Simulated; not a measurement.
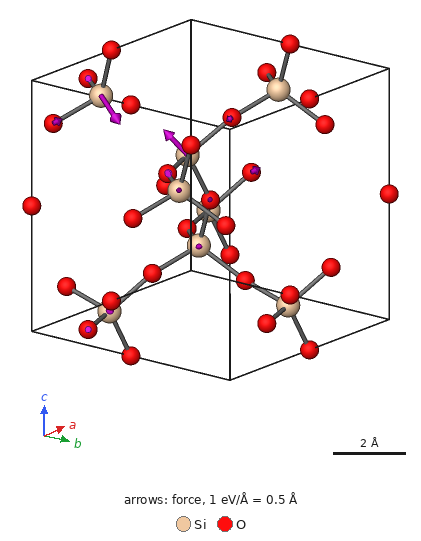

Starting geometry of a defect cell of composition Si8O15 with the computed forces as purple arrows. Style: ball-and-stick. Shown: the cell of the calculation (origin shifted), from a free direction.

The calculation used an electronic-structure code, DFT PBE, scalar-relativistic, plane waves, PAW.

Input file:
```yaml
crystal:
  lattice:
    - [-5.0262973975, 5.0262973975, 0.0]
    - [5.0262973975, 5.0262973975, 0.0]
    - [0.0, 0.0, -7.3717410235]
  atoms:
    - { symbol: Si, position: [0.5010449865, 0.005841909, 0.5005933405], spin: 1.0 }
    - { symbol: Si, position: [1.0, 0.0, 0.0] }
    - { symbol: Si, position: [1.0, 0.5, 0.5] }
    - { symbol: Si, position: [0.5, 0.5, 0.0] }
    - { symbol: Si, position: [0.742486915, 0.2486376268, 0.2536007695], spin: 1.0 }
    - { symbol: Si, position: [0.25, 0.25, 0.75] }
    - { symbol: Si, position: [0.25, 0.75, 0.25] }
    - { symbol: Si, position: [0.75, 0.75, 0.75] }
    - { symbol: O, position: [0.0787606955, 0.1712393045, 0.875] }
    - { symbol: O, position: [0.0787606955, 0.6712393045, 0.375] }
    - { symbol: O, position: [0.5787606955, 0.6712393045, 0.875] }
    - { symbol: O, position: [0.6712393045, 0.4212393045, 0.125] }
    - { symbol: O, position: [0.1712393045, 0.4212393045, 0.625] }
    - { symbol: O, position: [0.1712393045, 0.9212393045, 0.125] }
    - { symbol: O, position: [0.6712393045, 0.9212393045, 0.625] }
    - { symbol: O, position: [0.8287606955, 0.0787606955, 0.125] }
    - { symbol: O, position: [0.3287606955, 0.0787606955, 0.625] }
    - { symbol: O, position: [0.3287606955, 0.5787606955, 0.125] }
    - { symbol: O, position: [0.8287606955, 0.5787606955, 0.625] }
    - { symbol: O, position: [0.9212393045, 0.3287606955, 0.375] }
    - { symbol: O, position: [0.4212393045, 0.3287606955, 0.875] }
    - { symbol: O, position: [0.4212393045, 0.8287606955, 0.375] }
    - { symbol: O, position: [0.9212393045, 0.8287606955, 0.875] }
  host:
    lattice:
      - [-2.5131486988, 2.5131486988, 3.6858705117]
      - [2.5131486988, -2.5131486988, 3.6858705117]
      - [2.5131486988, 2.5131486988, -3.6858705117]
    atoms:
      - { symbol: Si, position: [0.0, 0.0, 0.0] }
      - { symbol: Si, position: [0.75, 0.25, 0.5] }
      - { symbol: O, position: [0.375, 0.217478609, 0.342478609] }
      - { symbol: O, position: [0.967478609, 0.625, 0.842478609] }
      - { symbol: O, position: [0.782521391, 0.125, 0.157521391] }
      - { symbol: O, position: [0.875, 0.032521391, 0.657521391] }
basis:
  ecutwfc: 420
  xc_grid: 2
kpoints:
  mp_grid: { grid: [2, 2, 2], shift: [0.5, 0.5, 0.5] }
hamiltonian:
  xc: pbe
scf:
  occupations: { method: gaussian, width: 0.02 }
  lower_state_search: "off"
output:
  forces: true
  stress: false
  eigenvalues: true
  populations: true
  charged_corrections:
    defect_position: [0.5787607, 0.1712393, 0.375]
    epsilon: [[3.8795, 0.0, 0.0], [0.0, 3.8795, 0.0], [0.0, 0.0, 4.0911]]
  write_density: true
  write_potential: true
  elf: true
  volumetric_format: npy
magnetization:
  spin_polarized: true
relax:
  adjacent_minimum: "off"
  f_tol: 0.03
  max_steps: 40
```

Run as
```bash
dft run input.yaml --threads 8 --pin off --max-ram 16384MiB --backend cpu --events-out ev --progress --plain --runs-dir out
```

**Is this structure relaxed? If not, where do the atoms go?**

It isn't relaxed: the largest force vector, on Si1, is 2.51 eV/Å. The final displacements follow the starting forces only in part (cosine between the two patterns 0.39). After 6 geometry steps the energy has fallen by 0.854 eV per cell of the calculation. The largest force component goes from 2 to 0.0056 eV/Å. The largest moves, 0.56 Å, are those of O12 and O17. O12 goes along [−3 −2 3]. Largest moves by element: O 0.56 Å, Si 0.29 Å. The cell stays as it was. Some distances before and after: Si1–Si5 3.040 → 2.529 Å, Si1–O17 1.615 → 1.643 Å, Si1–O15 1.633 → 1.645 Å, Si3–O10 1.626 → 1.637 Å. New near contacts form: Si1–Si5 (3.04 → 2.53 Å). Bond angles that change, for instance: Si1–O17–Si6 145.4° → 158.3°, Si4–O11–Si8 146.8° → 158.0°, Si1–O15–Si8 148.1° → 156.6°. The program noted that the starting moments weren't kept. The run took 53 s on 8 threads of Arm Neoverse V1, on a shared host, peak memory 1.3 GiB.

Limits of the set-up: the periodic images lie only 7.1 Å apart, so the values are limited by the cell's size.
